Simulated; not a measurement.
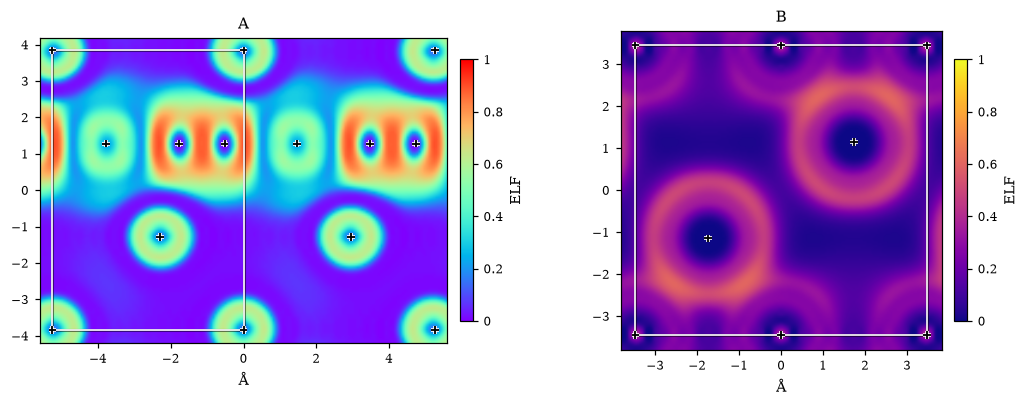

The electron localisation function of 2 systems, each on a plane through atoms (crosses mark nuclei in the plane).

Method: DFT, r2SCAN, plane waves, PAW.

System 1: GaSb, the (110) plane of the conventional cell. Space group P6₃/mmc; started from the NiAs prototype, which need not be the ambient phase.

```yaml
crystal:
  lattice:
    - [3.98143, 0.00000, 0.00000]
    - [-1.99072, 3.44802, 0.00000]
    - [0.00000, 0.00000, 6.94765]
  atoms:
    - { symbol: Ga, position: [0.00000, 0.00000, 0.00000] }
    - { symbol: Ga, position: [0.00000, 0.00000, 0.50000] }
    - { symbol: Sb, position: [0.33333, 0.66667, 0.25000] }
    - { symbol: Sb, position: [0.66667, 0.33333, 0.75000] }
```

System 2: Na2PdC2, the (110) plane of the conventional cell. Space group P-3m1; a cell that goes back to a database of computed crystals (as listed there, or changed since), not necessarily the ambient phase; started from the database structure prototype, which need not be the ambient phase.

```cif
data_structure
_symmetry_space_group_name_H-M 'P 1'
_symmetry_Int_Tables_number 1
_cell_length_a 4.4367
_cell_length_b 4.4367
_cell_length_c 5.2526
_cell_angle_alpha 90.000
_cell_angle_beta 90.000
_cell_angle_gamma 120.000
_cell_volume 89.54
loop_
_atom_site_label
_atom_site_type_symbol
_atom_site_fract_x
_atom_site_fract_y
_atom_site_fract_z
_atom_site_occupancy
Na1 Na 0.33333 0.66667 0.71890 1
Na2 Na 0.66667 0.33333 0.28110 1
Pd1 Pd 0.00000 0.00000 0.00000 1
C1 C 0.00000 0.00000 0.61982 1
C2 C 0.00000 0.00000 0.38018 1
```

### Match each panel to its system.

Panel A is system 2, Na2PdC2: the plane holds Na, Pd and C. C–C (1.26 Å): the ELF peaks at about 0.90 between the atoms. Panel B is system 1, GaSb: the plane holds Ga and Sb. Ga–Sb (2.88 Å): the ELF peaks at about 0.60 between the atoms.

Wall time of the runs: r2SCAN single point (5 atoms), 4.3 s on 4 threads of Arm Neoverse V1; r2SCAN relaxation (4 atoms), 27 s on 2 threads of Arm Neoverse V2. Launch command of the longer: `dft run input.yaml --threads 2 --pin off --max-ram 2211MiB --backend cpu --events-out ev --progress --plain --runs-dir out`. This isn't a like-for-like benchmark. The hosts were shared with other jobs. The program was a development build.
